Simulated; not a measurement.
Read the following structure.

```
C
1.0
     3.56680    0.00000    0.00000
     0.00000    3.56680    0.00000
     0.00000    0.00000    3.56680
C
8
Direct
  0.50000 0.00000 0.50000
  0.25000 0.25000 0.25000
  0.50000 0.50000 0.00000
  0.25000 0.75000 0.75000
  0.00000 0.00000 0.00000
  0.75000 0.25000 0.75000
  0.00000 0.50000 0.50000
  0.75000 0.75000 0.25000
```

### What does this file describe?

The element is carbon. Space group: Fd-3m (No. 227). Lattice: face-centred cubic. The structure is of the kind named diamond. The cell holds eight atoms. Each C has four C in a tetrahedral arrangement at 1.54 Å. The bonds build a three-dimensional framework.

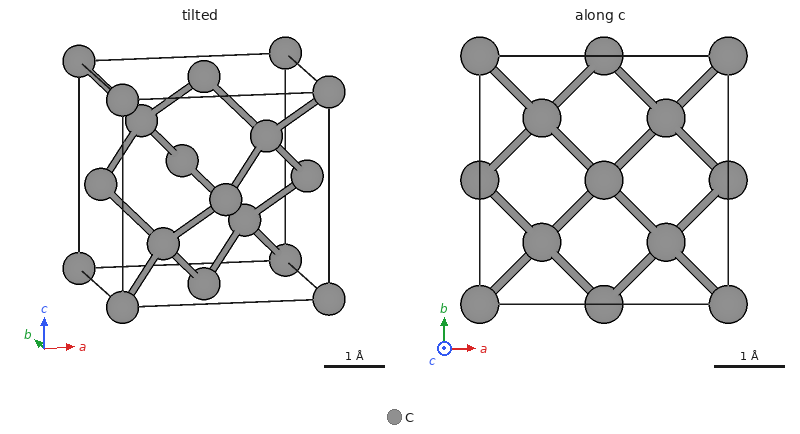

View slightly off an axis and along the c axis, drawn as a ball-and-stick model. The wireframe shows the conventional unit cell. Colours: carbon grey.

The structure was taken from a structure as deposited in the Crystallography Open Database. Earlier steps of the study may have refined or changed the cell and positions. The program was used for an electronic-structure calculation on it.

Cost: the PBE single point behind this (2 atoms in its input) needed 1.2 s (wall time) on one thread (processor not recorded). The program was a development build.
